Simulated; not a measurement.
## Si14H5O: geometry relaxation (part 1 of 4)

The run: geometry relaxation of Si14H5O (slab, 20 atoms in the cell). Method and program: DFT PBE, scalar-relativistic, plane waves, PAW, spin-polarised.

The structure derives from an entry of the Crystallography Open Database. The input holds or restrains some coordinates. Forces given for the steps count only the free coordinates.

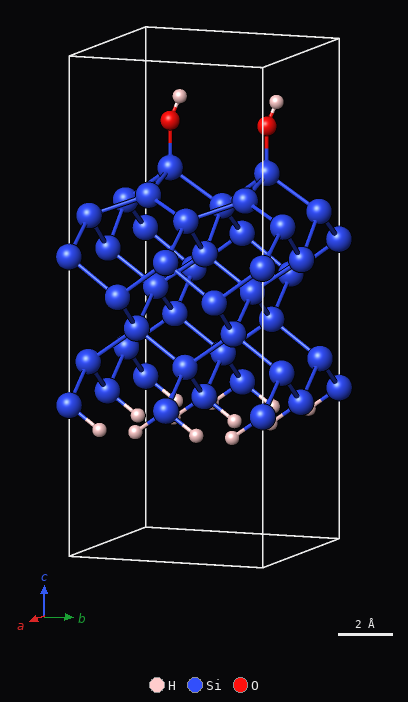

*The starting structure (ball-and-stick view of the 1 × 2 repeat of the cell, with the vacuum cut short, seen slightly off an axis). An atom can appear more than once, as a periodic image.*

Key numbers:

```tsv
quantity	value
outcome	converged under the restraints of the input
electrons treated	67
free energy	−9546.1497 eV
work function, top face	4.25 eV
work function, bottom face	4.30 eV
Fermi energy	−0.631 eV
gap on the k-point mesh	none (metallic)
net moment of the cell	0.43 μB
integrated absolute moment	0.45 μB
final volume	868.95 Å³
work function (upper face)	4.25 eV
largest force (length of the vector) at the end, held atoms and coordinates included	0.434 eV/Å
hardware	4 threads of Intel Xeon @ 2.70GHz, 189 GiB of memory available, shared host
wall time	10 min (CPU time 39 min)
peak memory	2.2 GiB
```

Remarks:

Warnings of the run: some starting moments were not kept; the exchange-correlation potential is rough where the density is thin.

The input:
```yaml
crystal:
  lattice:
    - [7.7352909777, 0.0, 0.0]
    - [0.0, 3.8676454889, 0.0]
    - [0.0, 0.0, 29.0448410572]
  atoms:
    - { symbol: H, position: [0.5, 0.6854455757, 0.2926509387] }
    - { symbol: H, position: [0.5, 0.3145544243, 0.2926509387] }
    - { symbol: H, position: [0.0, 0.3145544243, 0.2926509387] }
    - { symbol: H, position: [0.0, 0.6854455757, 0.2926509387] }
    - { symbol: Si, position: [0.5, 0.0, 0.3222715519] }
    - { symbol: Si, position: [0.0, 0.0, 0.3222715519] }
    - { symbol: Si, position: [0.75, 0.0, 0.3693511407] }
    - { symbol: Si, position: [0.25, 0.0, 0.3693511407] }
    - { symbol: Si, position: [0.75, 0.5, 0.4164307296] }
    - { symbol: Si, position: [0.25, 0.5, 0.4164307296] }
    - { symbol: Si, position: [-0.0004351419, 0.5, 0.4658687193] }
    - { symbol: Si, position: [0.5002414464, 0.5, 0.4611589674] }
    - { symbol: Si, position: [0.0029024696, 0.0, 0.514692488] }
    - { symbol: Si, position: [0.4910947289, 0.0, 0.5066764236] }
    - { symbol: Si, position: [0.2624717257, 0.0, 0.5602488947] }
    - { symbol: Si, position: [0.7380445814, 0.0, 0.5580534819] }
    - { symbol: Si, position: [0.311751419, 0.5, 0.6076357183] }
    - { symbol: Si, position: [0.5952550967, 0.5, 0.5827486231] }
    - { symbol: O, position: [0.311751419, 0.5, 0.6689202679], spin: 1.0 }
    - { symbol: H, position: [0.2732205778, 0.5689755528, 0.6992182474] }
basis:
  ecutwfc: 420
kpoints:
  mp_grid: { grid: [4, 7, 1] }
hamiltonian:
  xc: pbe
scf:
  occupations: { method: gaussian, width: 0.05 }
output:
  forces: true
  eigenvalues: true
  populations: true
  write_density: true
  write_potential: true
  elf: true
  volumetric_format: npy
magnetization:
  spin_polarized: true
relax:
  adjacent_minimum: "off"
  f_tol: 0.03
  max_steps: 70
  constraints: [{ sites: [0, 1, 2, 3, 4, 5, 6, 7, 8, 9] }]
efield:
  axis: 3
  dipole_correction: true
```

Launched with:
```bash
dft run input.yaml --threads 4 --pin off --max-ram 10240MiB --backend cpu --events-out ev --progress --plain --runs-dir out
```

The program's output:
```
Engine: dft, x86_64-unknown-linux-gnu
Pseudopotentials: kind: paw
Pseudopotential: H, paw, valence charge 1, recommended cutoff 420 eV (normal), H.paw
Pseudopotential: Si, paw, valence charge 4, recommended cutoff 420 eV (normal), Si.paw
Pseudopotential: O, paw, valence charge 6, recommended cutoff 420 eV (normal), O.paw
Functional definition: PBE
  parameter kappa = 0.804
  parameter beta = 0.06672455060314922
  exchange = pbe_x(kappa = kappa, mu = beta*pi^2/3)
  correlation = pbe_c(beta = beta)
Crystal: 20 atoms, lattice volume = 868.945 Å³
Basis set: ecut = 420 eV, 17025 PW (Γ), exchange–correlation on 108×54×400 points (8 copies of the dense FFT grid, shifted against one another)
Bands: 54, of which v1, the nominal top of the filled ones, is band 34 counted from 1 (33 counted from 0)
Symmetry: 1 space group operations
k-points: 15 of 28 (time reversal used)
Non-local potential: H, projectors of the file, l = 0: 2, l = 1: 1
Non-local potential: Si, projectors of the file, l = 0: 2, l = 1: 2, l = 2: 2
Non-local potential: O, projectors of the file, l = 0: 2, l = 1: 2, l = 2: 1
PAW form: soft (Blöchl's): semilocal exchange-correlation on the pseudo side does not see the compensation charge
PAW one-centre angular grid: H, 110 points (default); XC on 64 Gauss nodes
PAW one-centre angular grid: Si, 110 points (default); XC on 64 Gauss nodes
PAW one-centre angular grid: O, 110 points (default); XC on 64 Gauss nodes
Initial density: superposition of atomic densities (neutral atoms: chi_scale 0, normalization atom)
Starting moments: Σ|m| = 1 μB on 1 of 20 sites
Initial wavefunctions: pseudopotential atomic-orbital guess
Functional: x = pbe(κ = 0.804, μ = 0.2195149727645171), c = pbe(β = 0.06672455060314922)
SCF iter   1: F=—  HF=-9549.104340 eV  |F-HF|=—  |Δ(HF+E_count)|=         —  Δρ=2.73e-2 (↑1.75e-2 ↓2.73e-2)  dr2=1.55e1  dr2_m=6.99e-1  M=0.072 μB ∫|m|=0.224 μB  β_m=0.30  ethr=3.10e-3  p=0.000 e·Å  D=2.80e-7 V/Å  ΔV_dip=-0.00 eV  dr2_dipole=8.83e-2  V_vac-E_F(+/−)=6.03/6.03 eV  ⟨swp⟩=9.2  Hψ=9979  notcnv=0  defer=47
efield: sawtooth ramp at fractional position 0.9459 (placed from the atoms, in the widest stretch of the axis that holds none; the zero of the levels goes with the place), width 0.1000; the density the first Hamiltonian is built on has a dipole p = 0.000 e·Å; the dipole correction subtracts the counter field D = 2.80e-7 V/Å, which shifts the + side's vacuum level by -0.00 eV against the − side's; the planar-averaged density in the ramp window peaks in size at 1.3e-6 e/Å³
preconditioner: auto → LDOS  [metal: Δε(μ)=0.038 eV  Ē_g=8.764 eV  σ=0.050 eV  W_gap=0.40  n_scr=74 (ndim 8)  ℏωp=10.2 eV  f_vac=0.544  D(μ)=3.61/eV (n_scr^D=14)]
spin=Collinear: LDOS preconditioning applied to the charge; magnetization (m = ρ↑ − ρ↓) channel mixes plain (no charge-response kernel on spin).
SCF iter   2: F=—  HF=-9546.367735 eV  |F-HF|=—  |Δ(HF+E_count)|=    2.74e0  Δρ=1.67e-2 (↑1.15e-2 ↓1.67e-2)  dr2=5.77e0  dr2_m=3.49e-1  M=0.063 μB ∫|m|=0.192 μB  β_m=0.30  ethr=3.10e-3  p=0.046 e·Å  D=9.51e-3 V/Å  ΔV_dip=-0.28 eV  dr2_dipole=3.29e-2  V_vac-E_F(+/−)=5.12/5.40 eV  ⟨swp⟩=2.5  Hψ=3127  notcnv=0  defer=408  κ⁻¹=1.0e0(r=1)
SCF iter   3: F=—  HF=-9544.965350 eV  |F-HF|=—  |Δ(HF+E_count)|=    1.40e0  Δρ=7.29e-3 (↑7.29e-3 ↓5.56e-3)  dr2=5.06e-1  dr2_m=1.79e-1  M=0.055 μB ∫|m|=0.175 μB  β_m=0.30  ethr=3.10e-3  p=0.045 e·Å  D=9.29e-3 V/Å  ΔV_dip=-0.27 eV  dr2_dipole=2.61e-2  V_vac-E_F(+/−)=3.86/4.13 eV  ⟨swp⟩=2.8  Hψ=3053  notcnv=0  defer=414  κ⁻¹=2.1e-2(r=2)
SCF iter   4: F=—  HF=-9544.955644 eV  |F-HF|=—  |Δ(HF+E_count)|=   9.71e-3  Δρ=4.15e-3 (↑3.73e-3 ↓4.15e-3)  dr2=1.37e-1  dr2_m=1.00e-1  M=0.050 μB ∫|m|=0.145 μB  β_m=0.30  ethr=7.55e-4  p=0.044 e·Å  D=9.16e-3 V/Å  ΔV_dip=-0.27 eV  dr2_dipole=1.60e-2  V_vac-E_F(+/−)=3.65/3.92 eV  ⟨swp⟩=2.1  Hψ=2605  notcnv=0  defer=409  κ⁻¹=9.2e-3(r=3)
SCF iter   5: F=—  HF=-9544.982467 eV  |F-HF|=—  |Δ(HF+E_count)|=   2.68e-2  Δρ=2.92e-3 (↑2.66e-3 ↓2.92e-3)  dr2=4.86e-2  dr2_m=5.64e-2  M=0.047 μB ∫|m|=0.123 μB  β_m=0.30  ethr=2.05e-4  p=0.057 e·Å  D=1.19e-2 V/Å  ΔV_dip=-0.34 eV  dr2_dipole=7.56e-3  V_vac-E_F(+/−)=3.48/3.82 eV  ⟨swp⟩=2.1  Hψ=1697  notcnv=0  defer=409  κ⁻¹=1.0e-3(r=4)
SCF iter   6: F=—  HF=-9545.000892 eV  |F-HF|=—  |Δ(HF+E_count)|=   1.84e-2  Δρ=2.05e-3 (↑2.01e-3 ↓2.05e-3)  dr2=8.89e-3  dr2_m=3.20e-2  M=0.045 μB ∫|m|=0.106 μB  β_m=0.30  ethr=7.26e-5  p=0.088 e·Å  D=1.84e-2 V/Å  ΔV_dip=-0.53 eV  dr2_dipole=7.84e-4  V_vac-E_F(+/−)=3.43/3.96 eV  ⟨swp⟩=2.4  Hψ=2156  notcnv=0  defer=409  κ⁻¹=7.4e-5(r=5)
SCF iter   7: F=—  HF=-9545.005381 eV  |F-HF|=—  |Δ(HF+E_count)|=   4.49e-3  Δρ=1.58e-3 (↑1.58e-3 ↓1.53e-3)  dr2=3.92e-3  dr2_m=1.86e-2  M=0.044 μB ∫|m|=0.092 μB  β_m=0.41  ethr=1.33e-5  p=0.092 e·Å  D=1.92e-2 V/Å  ΔV_dip=-0.56 eV  dr2_dipole=3.96e-4  V_vac-E_F(+/−)=3.42/3.97 eV  ⟨swp⟩=1.7  Hψ=2055  notcnv=0  defer=409
Mixer restart at iter 7: flushing history
spin-set hold released at iteration 7 (site moments contracting): the magnetisation degrees of freedom join the quasi-Newton model from the next iteration; the mixer history was flushed
SCF iter   8: F=—  HF=-9545.009861 eV  |F-HF|=—  |Δ(HF+E_count)|=   4.48e-3  Δρ=1.06e-3 (↑1.06e-3 ↓1.01e-3)  dr2=2.78e-3  dr2_m=8.22e-3  M=0.042 μB ∫|m|=0.079 μB  β_m=0.62  ethr=5.84e-6  p=0.091 e·Å  D=1.89e-2 V/Å  ΔV_dip=-0.55 eV  dr2_dipole=3.30e-4  V_vac-E_F(+/−)=3.42/3.97 eV  ⟨swp⟩=2.0  Hψ=1878  notcnv=0  defer=409
density mixer auto → msr1: a metal under ldos (density of states about μ 0.26 of a free-electron gas's, 74 screened modes)
SCF iter   9: F=—  HF=-9545.014139 eV  |F-HF|=—  |Δ(HF+E_count)|=   4.28e-3  Δρ=8.96e-5 (↑8.96e-5 ↓8.77e-5)  dr2=7.50e-4  dr2_m=3.15e-5  M=0.040 μB ∫|m|=0.048 μB  β_m=0.81  ethr=4.14e-6  p=0.088 e·Å  D=1.84e-2 V/Å  ΔV_dip=-0.53 eV  dr2_dipole=1.69e-4  V_vac-E_F(+/−)=3.42/3.96 eV  ⟨swp⟩=2.0  Hψ=2262  notcnv=0  defer=409
SCF iter  10: F=—  HF=-9545.014451 eV  |F-HF|=—  |Δ(HF+E_count)|=   3.11e-4  Δρ=6.03e-5 (↑6.02e-5 ↓6.03e-5)  dr2=1.18e-3  dr2_m=1.38e-6  M=0.042 μB ∫|m|=0.046 μB  β_m=0.58  ethr=1.12e-6  p=0.093 e·Å  D=1.93e-2 V/Å  ΔV_dip=-0.56 eV  dr2_dipole=1.69e-6  V_vac-E_F(+/−)=3.42/3.98 eV  ⟨swp⟩=2.0  Hψ=2192  notcnv=0  defer=409
SCF iter  11: F=—  HF=-9545.014277 eV  |F-HF|=—  |Δ(HF+E_count)|=   1.74e-4  Δρ=3.17e-5 (↑3.17e-5 ↓2.97e-5)  dr2=1.38e-4  dr2_m=2.26e-6  M=0.042 μB ∫|m|=0.047 μB  β_m=0.67  ethr=1.12e-6  p=0.090 e·Å  D=1.87e-2 V/Å  ΔV_dip=-0.54 eV  dr2_dipole=3.34e-5  V_vac-E_F(+/−)=3.42/3.97 eV  ⟨swp⟩=2.1  Hψ=1735  notcnv=0  defer=409
SCF iter  12: F=—  HF=-9545.014264 eV  |F-HF|=—  |Δ(HF+E_count)|=   1.22e-5  Δρ=2.10e-5 (↑1.55e-5 ↓2.10e-5)  dr2=2.72e-5  dr2_m=1.19e-6  M=0.044 μB ∫|m|=0.048 μB  β_m=0.81  ethr=2.05e-7  p=0.091 e·Å  D=1.89e-2 V/Å  ΔV_dip=-0.55 eV  dr2_dipole=3.64e-6  V_vac-E_F(+/−)=3.42/3.97 eV  ⟨swp⟩=2.4  Hψ=1712  notcnv=0  defer=409
SCF iter  13: F=—  HF=-9545.014273 eV  |F-HF|=—  |Δ(HF+E_count)|=   8.65e-6  Δρ=1.38e-5 (↑1.38e-5 ↓1.17e-5)  dr2=1.38e-5  dr2_m=2.35e-7  M=0.045 μB ∫|m|=0.050 μB  β_m=0.67  ethr=3.36e-8  p=0.091 e·Å  D=1.90e-2 V/Å  ΔV_dip=-0.55 eV  dr2_dipole=1.30e-6  V_vac-E_F(+/−)=3.42/3.97 eV  ⟨swp⟩=28.5  Hψ=19378  notcnv=0
SCF iter  14: F=—  HF=-9545.014271 eV  |F-HF|=—  |Δ(HF+E_count)|=   1.49e-6  Δρ=5.03e-6 (↑4.34e-6 ↓5.03e-6)  dr2=3.93e-7  dr2_m=1.49e-7  M=0.046 μB ∫|m|=0.051 μB  β_m=0.69  ethr=2.06e-8  p=0.092 e·Å  D=1.91e-2 V/Å  ΔV_dip=-0.55 eV  dr2_dipole=1.93e-10  V_vac-E_F(+/−)=3.42/3.97 eV  ⟨swp⟩=18.2  Hψ=13751  notcnv=0
SCF iter  15: F=—  HF=-9545.014272 eV  |F-HF|=—  |Δ(HF+E_count)|=   4.92e-7  Δρ=4.26e-6 (↑3.59e-6 ↓4.26e-6)  dr2=1.93e-7  dr2_m=1.12e-7  M=0.047 μB ∫|m|=0.052 μB  β_m=0.71  ethr=5.86e-10  p=0.092 e·Å  D=1.91e-2 V/Å  ΔV_dip=-0.55 eV  dr2_dipole=2.33e-9  V_vac-E_F(+/−)=3.42/3.97 eV  ⟨swp⟩=12.6  Hψ=11145  notcnv=0
SCF iter  16: F=—  HF=-9545.014273 eV  |F-HF|=—  |Δ(HF+E_count)|=   6.41e-7  Δρ=3.66e-6 (↑3.61e-6 ↓3.66e-6)  dr2=2.44e-8  dr2_m=1.03e-7  M=0.048 μB ∫|m|=0.054 μB  β_m=0.86  ethr=2.87e-10  p=0.092 e·Å  D=1.91e-2 V/Å  ΔV_dip=-0.55 eV  dr2_dipole=1.34e-9  V_vac-E_F(+/−)=3.42/3.97 eV  ⟨swp⟩=15.1  Hψ=11980  notcnv=0
SCF iter  17: F=—  HF=-9545.014273 eV  |F-HF|=—  |Δ(HF+E_count)|=   6.93e-7  Δρ=3.60e-6 (↑3.56e-6 ↓3.60e-6)  dr2=1.44e-8  dr2_m=1.01e-7  M=0.050 μB ∫|m|=0.055 μB  β_m=0.93  ethr=3.65e-11  p=0.091 e·Å  D=1.91e-2 V/Å  ΔV_dip=-0.55 eV  dr2_dipole=1.64e-10  V_vac-E_F(+/−)=3.42/3.97 eV  ⟨swp⟩=13.8  Hψ=12141  notcnv=0
SCF iter  18: F=—  HF=-9545.014274 eV  |F-HF|=—  |Δ(HF+E_count)|=   6.49e-7  Δρ=3.54e-6 (↑3.54e-6 ↓3.52e-6)  dr2=4.27e-9  dr2_m=9.88e-8  M=0.051 μB ∫|m|=0.057 μB  β_m=0.96  ethr=2.15e-11  p=0.091 e·Å  D=1.91e-2 V/Å  ΔV_dip=-0.55 eV  dr2_dipole=5.49e-13  V_vac-E_F(+/−)=3.42/3.97 eV  ⟨swp⟩=12.0  Hψ=11443  notcnv=0
SCF iter  19: F=—  HF=-9545.014275 eV  |F-HF|=—  |Δ(HF+E_count)|=   8.40e-7  Δρ=3.50e-6 (↑3.50e-6 ↓3.41e-6)  dr2=4.08e-9  dr2_m=9.48e-8  M=0.053 μB ∫|m|=0.059 μB  β_m=0.98  ethr=6.38e-12  p=0.091 e·Å  D=1.91e-2 V/Å  ΔV_dip=-0.55 eV  dr2_dipole=2.72e-14  V_vac-E_F(+/−)=3.42/3.97 eV  ⟨swp⟩=12.9  Hψ=12123  notcnv=0
SCF iter  20: F=—  HF=-9545.014277 eV  |F-HF|=—  |Δ(HF+E_count)|=   2.13e-6  Δρ=3.21e-6 (↑3.21e-6 ↓3.11e-6)  dr2=2.27e-8  dr2_m=7.88e-8  M=0.058 μB ∫|m|=0.064 μB  β_m=0.99  ethr=6.09e-12  p=0.091 e·Å  D=1.91e-2 V/Å  ΔV_dip=-0.55 eV  dr2_dipole=7.21e-10  V_vac-E_F(+/−)=3.42/3.97 eV  ⟨swp⟩=14.9  Hψ=13194  notcnv=0
SCF iter  21: F=—  HF=-9545.014281 eV  |F-HF|=—  |Δ(HF+E_count)|=   3.64e-6  Δρ=2.07e-6 (↑2.07e-6 ↓1.90e-6)  dr2=1.15e-7  dr2_m=2.83e-8  M=0.068 μB ∫|m|=0.075 μB  β_m=0.58  ethr=6.09e-12  p=0.091 e·Å  D=1.90e-2 V/Å  ΔV_dip=-0.55 eV  dr2_dipole=1.35e-8  V_vac-E_F(+/−)=3.42/3.97 eV  ⟨swp⟩=15.3  Hψ=14333  notcnv=0
SCF iter  22: F=—  HF=-9545.014281 eV  |F-HF|=—  |Δ(HF+E_count)|=   9.01e-8  Δρ=2.68e-6 (↑2.48e-6 ↓2.68e-6)  dr2=2.35e-8  dr2_m=5.09e-8  M=0.083 μB ∫|m|=0.092 μB  β_m=0.73  ethr=6.09e-12  p=0.092 e·Å  D=1.91e-2 V/Å  ΔV_dip=-0.55 eV  dr2_dipole=8.55e-11  V_vac-E_F(+/−)=3.42/3.98 eV  ⟨swp⟩=16.4  Hψ=15584  notcnv=0
SCF iter  23: F=-9545.014282 eV  HF=-9545.014282 eV  |F-HF|=2.41e-8  |Δ(HF+E_count)|=   9.97e-7  Δρ=8.00e-7 (↑8.00e-7 ↓7.12e-7)  dr2=1.03e-9  dr2_m=4.42e-9  M=0.073 μB ∫|m|=0.081 μB  ethr=6.09e-12  p=0.092 e·Å  D=1.91e-2 V/Å  ΔV_dip=-0.55 eV  dr2_dipole=3.67e-11  V_vac-E_F(+/−)=3.42/3.98 eV  ⟨swp⟩=15.4  Hψ=14350  notcnv=0
SCF 1 converged in 23 iterations: F = -9545.014282 eV  dr2 = 1.03e-9
  greatest PAW one-centre occupation: 0.853 electrons in one spin orbital (limit 2), on the O atom at site 18 (counted from 0), in its partial waves of l = 0
relax step   1: F+E_penalty+E_count = -9545.01428168 eV  Δ(F+E_penalty+E_count) = +0.000e0 eV  max|allowed force component| = 2.375e0 eV/Å  Δτ_max = 0.0000 Å  (23 SCF iters, dr2 threshold 2.25e-5 eV, accepted)
Initial density: handed on by an earlier stage of this run
Starting moments: Σ|m| = 1 μB on 1 of 20 sites; this step starts from the density that it was given
Initial wavefunctions: those handed on with the density
iter 1 solved again at ethr=3.81e-4 eV; its pass at ethr=3.10e-3 eV (dr2=2.55e-1 eV) is discarded
```
